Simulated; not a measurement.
GaP: several calculations on one system

**1. Scan**

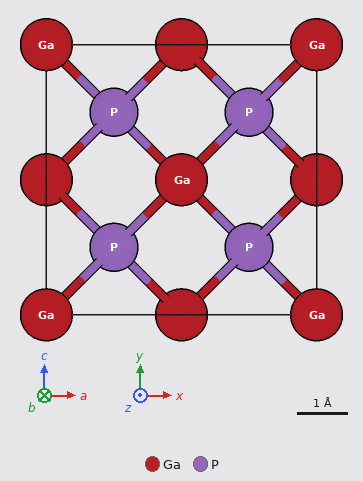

Energy scan for solid GaP (F-43m), in which the cell is strained in shear in the xy plane, with the atoms kept at their fractional coordinates. x, y and z are the Cartesian axes of the input. The picture shows the reference cell. A ball-and-stick model of the conventional cell (4 times the calculation's cell), seen along the b axis. Lengths and directions refer to the drawn axes.

Method: DFT PBE, scalar-relativistic, plane waves, PAW. Set-up: plane-wave cutoff 420 eV; k-point mesh 8 × 8 × 8; occupations gaussian; smearing width 0.05 eV; no spin polarisation. Energies (free energies at the smearing named) are counted from the cell as listed in its source, which wasn't relaxed.

```
Ga P
1.0
     0.00000    2.72525    2.72525
     2.72525    0.00000    2.72525
     2.72525    2.72525    0.00000
Ga P
1 1
Direct
  0.00000 0.00000 0.00000
  0.75000 0.75000 0.75000
```

Q: Predict the energy profile (the strain: −0.0200, −0.0150, −0.0100, −0.0050, 0.0000, 0.0025, 0.0050, 0.0075, 0.0100, 0.0125, 0.0150, 0.0175, 0.0200).

A:
| engineering shear strain | energy change (meV/atom) |
| --- | --- |
| −0.0200 | 2.35 |
| −0.0150 | 1.32 |
| −0.0100 | 0.59 |
| −0.0050 | 0.15 |
| 0.0000 | 0.00 |
| 0.0025 | 0.04 |
| 0.0050 | 0.15 |
| 0.0075 | 0.33 |
| 0.0100 | 0.59 |
| 0.0125 | 0.92 |
| 0.0150 | 1.32 |
| 0.0175 | 1.80 |
| 0.0200 | 2.35 |

Points that are alike by symmetry were computed once.

The lowest computed point lies at the strain 0.00 (0.00 meV/atom). The end points stand at 2.35 meV/atom (−0.02) and 2.35 meV/atom (0.02). The unrelaxed reference is under a pressure of 2.5 GPa. The distortion takes the space group from F-43m to Imm2. At the strain −0.02 the cell of the drawing goes β 90.0° → 91.1°.

The computed profile (hollow markers are points alike by symmetry):

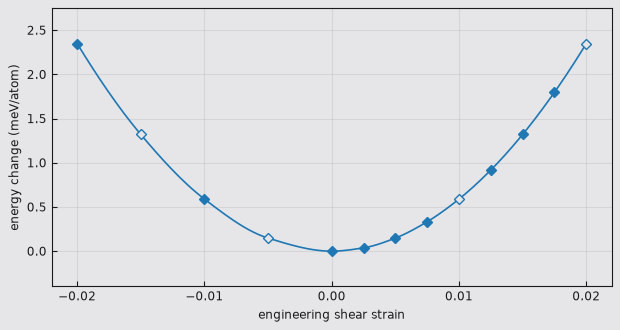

**2. Scan**

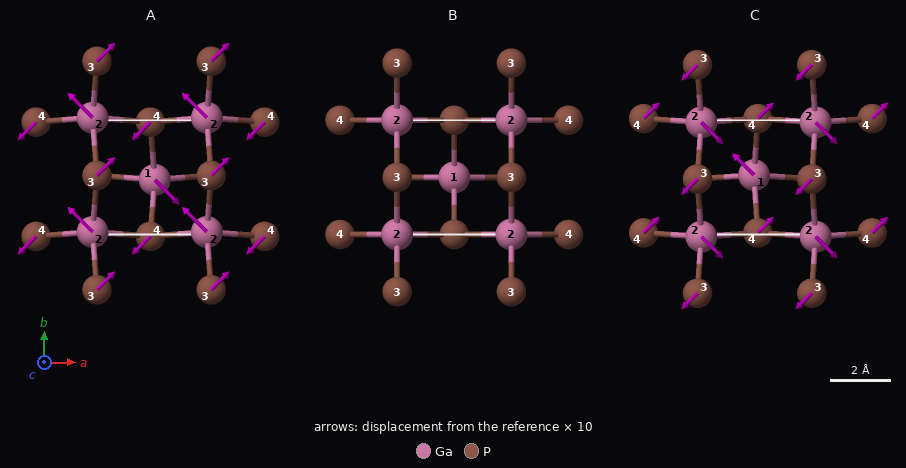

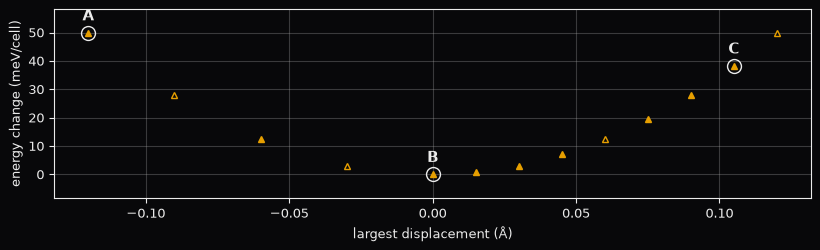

Solid GaP (F-43m): a normal mode of wave vector (0, 1/2, 1/2) of the primitive cell, folded into a doubled cell, (one arbitrary combination within a set of 2 degenerate modes) is frozen in with the cell fixed, the amplitude being the largest displacement of an atom. The lettered frames are marked on the plot. Hollow markers are points alike by symmetry, not computed again. Style: ball-and-stick. Shown: the cell of the calculation, along the c axis. Purple arrows: displacements from the reference.

These are results of DFT LDA, scalar-relativistic, plane waves, PAW, not measurements. Set-up: plane-wave cutoff 420 eV; k-point mesh 8 × 8 × 6; occupations gaussian; smearing width 0.05 eV; no spin polarisation. Energies (free energies at the smearing named) are counted from the cell as listed in its source, which wasn't relaxed.

Question: Describe the profile.

Answer: The harmonic wavenumber of the mode is 104 cm⁻¹, a stable vibration. Of the computed points the lowest is at the amplitude 0.00 Å, 0.0 meV/cell. At the ends of the scan the energy is 49.9 meV/cell (−0.12 Å) and 49.9 meV/cell (0.12 Å). The well is symmetric.

**3. Energy map**

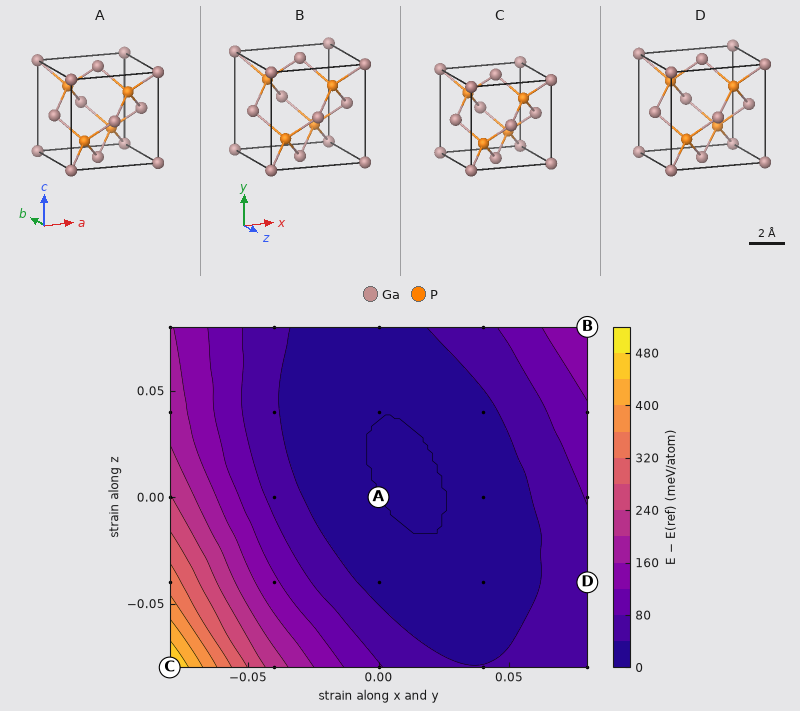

A scan of crystalline GaP (F-43m): the cell is strained equally along x and y and separately along z, with the atoms kept at their fractional coordinates. x, y and z are the Cartesian axes of the input. The map is interpolated between the computed points (dots). The lettered frames are marked on it. Style: ball-and-stick. Shown: the conventional cell (4 times the calculation's cell), slightly off an axis. Lengths and directions refer to the drawn axes.

Method: DFT PBE, scalar-relativistic, plane waves, PAW. Settings: plane-wave cutoff 420 eV; k-point mesh 8 × 8 × 8; occupations gaussian; smearing width 0.05 eV; no spin polarisation. Energies (free energies at the smearing named) are counted from the cell as listed in its source, which wasn't relaxed.

Question: Where is the lowest point of the map, and what else does it tell?

Answer: In pairs of (strain along x and y; strain along z): the lowest computed point lies at (0.000, 0.000) (0 meV/atom), the highest at (−0.080, −0.080) (491 meV/atom). The valley is tilted: raising the in-plane strain is made harder by raising the strain along z. Over the ranges scanned the energy rises more along the first axis, the in-plane strain. The pressure runs from −9.6 GPa at (0.080, 0.080) to 39.9 GPa at (−0.080, −0.080). The frames lie at A (0.000, 0.000): 0 meV/atom, B (0.080, 0.080): 164 meV/atom, C (−0.080, −0.080): 491 meV/atom, D (0.080, −0.040): 68 meV/atom.

**4. One mode**

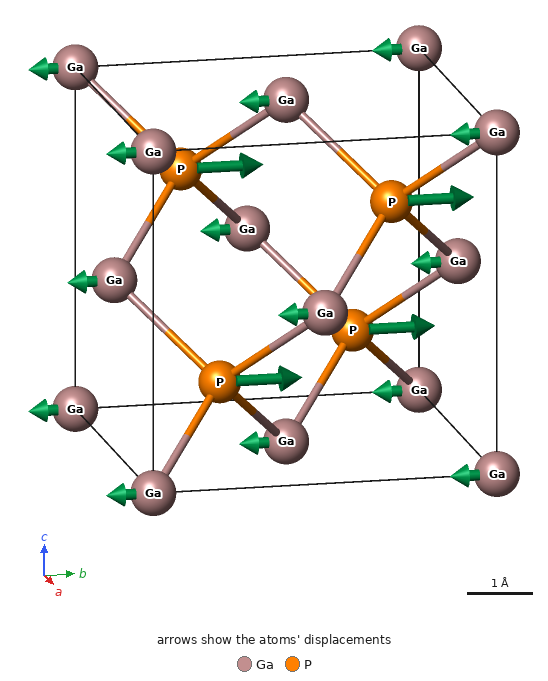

One vibrational mode of solid GaP at the zone centre of a doubled cell. The green arrows are the displacements of the atoms (eigenvector over the root of the mass), of arbitrary overall length and sign. The picture is a ball-and-stick view of the conventional cell (2 times the calculation's cell), seen slightly off an axis. Lengths and directions refer to the drawn axes.

These are results of DFT LDA, scalar-relativistic, plane waves, PAW, not measurements. (plane-wave cutoff 420 eV; k-point mesh 8 × 8 × 6; occupations gaussian; smearing width 0.05 eV; no spin polarisation)

Frequencies are those without the non-analytic (LO–TO) term.

Describe the mode and give its frequency.

Answer. This is a triply degenerate mode (one member of the set is drawn) at 350 cm⁻¹, level 4 of 5, counted from below (the three translations aside). The P sublattice moves against the Ga sublattice, along b; the kinetic energy is shared as P 69 %, Ga 31 %. It repeats in both halves of the doubled cell: it is a zone-centre mode of the crystal.

Wall times, where recorded: LDA single point (9 runs, 4 atoms), 3 to 4.3 s each on 2 threads; PBE single point (33 runs, 2 atoms), 2.7 to 13 s each on one thread; LDA phonon run, 20 s on 2 threads. They ran on various Intel Xeon processors. Launch command of the longest: `dft run input.yaml --threads 2 --pin off --max-ram 5120MiB --backend cpu --events-out ev --progress --plain --runs-dir out`. This isn't a like-for-like benchmark. The hosts were shared, so the times are rough. The program was a development build.
